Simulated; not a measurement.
**N: 5 runs along one coordinate**

System: N (P4₂/mnm, 4 atoms in the cell).
Method: Kohn-Sham DFT of a periodic cell, PBE, built-in PAW, no spin polarisation.

The 5 runs differ only in the geometry, by an even scaling of the cell at fixed fractional positions. The structure derives from a Materials Project entry.

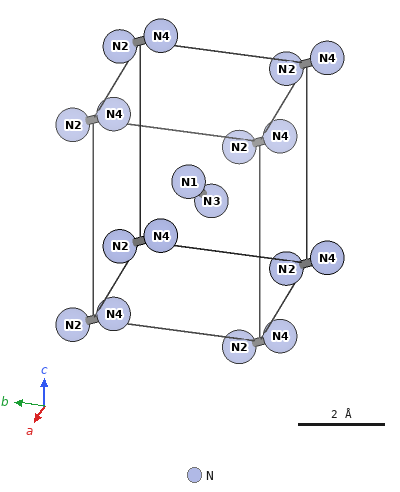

Figure 1. The structure of run 3 (ball-and-stick view of the cell of the calculation, seen at an oblique angle; atoms are numbered from 1 in the order of the input).

## Input of run 3
```yaml
crystal:
  lattice:
    - [4.0566513322, 0.0, 0.0]
    - [0.0, 4.0566513322, 0.0]
    - [0.0, 0.0, 5.3100335565]
  atoms:
    - { symbol: "N", position: [0.4042752, 0.5957248, 0.5] }
    - { symbol: "N", position: [0.0957248, 0.0957248, 0.0] }
    - { symbol: "N", position: [0.5957248, 0.4042752, 0.5] }
    - { symbol: "N", position: [0.9042752, 0.9042752, 0.0] }
hamiltonian:
  xc: pbe
  pseudopotentials: { kind: paw }
kpoints:
  mp_grid: { grid: [7, 7, 5] }
scf:
  occupations: { method: fermi_dirac, width: 0.05 }
output:
  forces: true
  stress: true
  eigenvalues: true
```

Command:
```bash
dft run input.yaml --threads 2 --pin off --max-ram 5120MiB --backend cpu --events-out ev --progress --plain --runs-dir out
```

Run 4 differs from it as follows:
```diff
-    - [4.0566513322, 0.0, 0.0]
-    - [0.0, 4.0566513322, 0.0]
-    - [0.0, 0.0, 5.3100335565]
+    - [4.08406197, 0.0, 0.0]
+    - [0.0, 4.08406197, 0.0]
+    - [0.0, 0.0, 5.34591325]
```

## Results, with one run withheld

| run | volume per atom (Å³) | free energy per atom, from the lowest run given (meV) | pressure (GPa) | gap on the mesh (eV) |
| --- | --- | --- | --- | --- |
| 1 | 20.954 | 16.01 | 4.60 | 7.08 |
| 2 | 21.400 | 5.68 | 2.85 | 7.04 |
| 3 | 21.846 | 0.00 | 1.25 | 6.99 |
| 4 | 22.292 | ? | ? | ? |
| 5 | 23.629 | 16.10 | −3.83 | 6.81 |

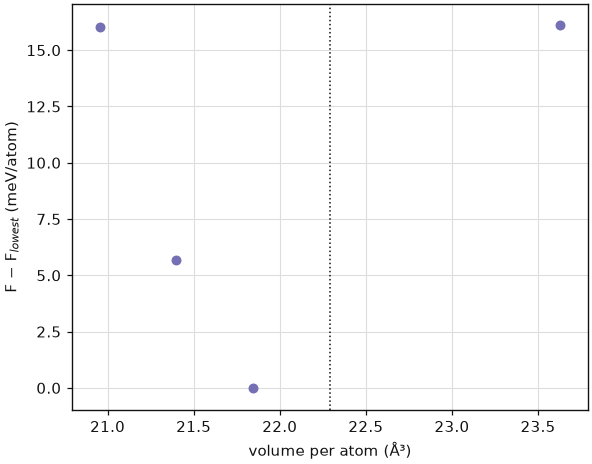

Figure 2. Free energy per atom of the runs given; the dotted line marks run 4.

What should run 4 give?

A quadratic polynomial in V^(−2/3) (the Birch–Murnaghan form), fitted to the 4 runs given, misses them by at most 0.02 meV per atom. With x = V^(−2/3) − 0.12768 Å⁻², it reads F = −0.49323 + 1593 x + 6.8182e+05 x² (meV per atom). At run 4 it gives −1.38 meV per atom, and the run itself gives −1.40. The slope of the fit gives a pressure −dF/dV of −0.22 GPa there, and the run prints −0.20 GPa. The fit has its minimum at 22.223 Å³ per atom, where V d²F/dV² gives 69.9 GPa. Cell shape and fractional positions are held, so this is the stiffness under even scaling; the relaxed bulk modulus wasn't computed and can be far lower in a crystal of layers, chains or molecules like this one. The gap on the mesh goes, without turning, from 7.08 eV in run 1 to 6.81 eV in run 5; run 4 has 6.95 eV. These are gaps of this functional on this mesh, which can miss the band edges; they aren't the measured gap.

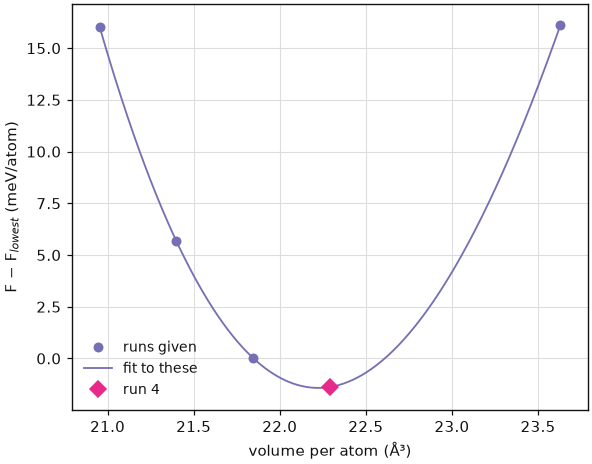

Figure 3. The fit and the withheld run.

## Output, shortened to warnings, some set-up lines, iterations and results (run 4)
```
Basis set: ecut = 420 eV, 1753 PW (Γ), exchange–correlation on 60×60×72 points (8 copies of the dense FFT grid, shifted against one another)
Symmetry: 16 space group operations
k-points: 30 of 245
Initial density: superposition of atomic densities (neutral atoms: chi_scale 0, normalization atom), corrected by the library's trained network
[...]
SCF iter   1: F=—  HF=-1536.053067 eV  |F-HF|=—  |Δ(HF+E_count)|=         —  Δρ=4.00e-3  dr2=1.45e-2  ethr=1.77e-3  ⟨swp⟩=5.0  Hψ=2276  notcnv=0
SCF iter   2: F=—  HF=-1536.067342 eV  |F-HF|=—  |Δ(HF+E_count)|=   1.43e-2  Δρ=1.46e-3  dr2=1.41e-3  ethr=7.27e-5  ⟨swp⟩=2.2  Hψ=1007  notcnv=0
SCF iter   3: F=—  HF=-1536.067137 eV  |F-HF|=—  |Δ(HF+E_count)|=   2.05e-4  Δρ=4.90e-4  dr2=1.12e-4  ethr=7.06e-6  ⟨swp⟩=2.1  Hψ=637  notcnv=0
SCF iter   4: F=—  HF=-1536.067287 eV  |F-HF|=—  |Δ(HF+E_count)|=   1.50e-4  Δρ=3.45e-5  dr2=5.75e-7  ethr=5.61e-7  ⟨swp⟩=2.1  Hψ=701  notcnv=0
SCF iter   5: F=—  HF=-1536.067199 eV  |F-HF|=—  |Δ(HF+E_count)|=   8.87e-5  Δρ=5.93e-6  dr2=1.06e-8  ethr=2.88e-9  ⟨swp⟩=2.0  Hψ=675  notcnv=0
SCF iter   6: F=-1536.067199 eV  HF=-1536.067199 eV  |F-HF|=8.66e-11  |Δ(HF+E_count)|=   1.44e-8  Δρ=5.24e-7  dr2=1.80e-10  ethr=5.28e-11  ⟨swp⟩=2.0  Hψ=1479  notcnv=0
SCF 1 converged in 6 iterations: F = -1536.067199 eV  dr2 = 1.80e-10
SCF converged after 6 iterations
Free energy (F): -1536.067199 eV
Harris-Foulkes:  -1536.067199 eV  (|F-HF|=8.66e-11)
Internal energy: -1536.067199 eV  (E = F + TS)
E sigma→0 (E₀):  -1536.067199 eV
Fermi energy:    -1.949946 eV
--- Per-component energies (eV) ---
  E_band       = -210.312692
  E_kinetic    = 500.980541
  E_local      = -1477.846218  (includes V_loc(G=0)·N_el)
  E_nonlocal   = 191.734049
  E_hartree    = 471.507360
  E_xc         = -230.312895
  E_vxc        = -291.295630  (∫ρ·V_xc dr)
  E_paw        = -509.180548  (= ΣΔE_a)
  E_vpaw       = -76.900003  (= ΣTr[D̂ρ^β])
  E_aug_tail   = 0.000343  (compensation charges beyond the density's cutoff)
  E_ewald      = -482.949831
  E_smearing   = -0.000000  (= −TS)
  E_closure    = -0.000000  (closes the sum)
  Σ components = -1536.067199   (vs F -1536.067199, Δ=0.00e0)
--- Forces (eV/Å), atoms counted from 1 ---
  atom   1  N      0.40984825    -0.40984825     0.00000000
  atom   2  N     -0.40984825    -0.40984825     0.00000000
  atom   3  N     -0.40984825     0.40984825     0.00000000
  atom   4  N      0.40984825     0.40984825     0.00000000
  max |Σ_I F_I| component: 1.11e-16 eV/Å
--- Stress (GPa, compression-positive) ---
       -0.587556       0.000000       0.000000
        0.000000      -0.587556       0.000000
        0.000000       0.000000       0.563894
  P = ⅓ Tr σ = -0.2037 GPa (-2.037 kbar)
```

Cost: 5 timed runs behind this (PBE single point; inputs of 4 atoms) took 1 to 1.1 s of wall time each (median 1 s), on 2 threads of Arm Neoverse V1. The hosts were shared, and the program was a development build.
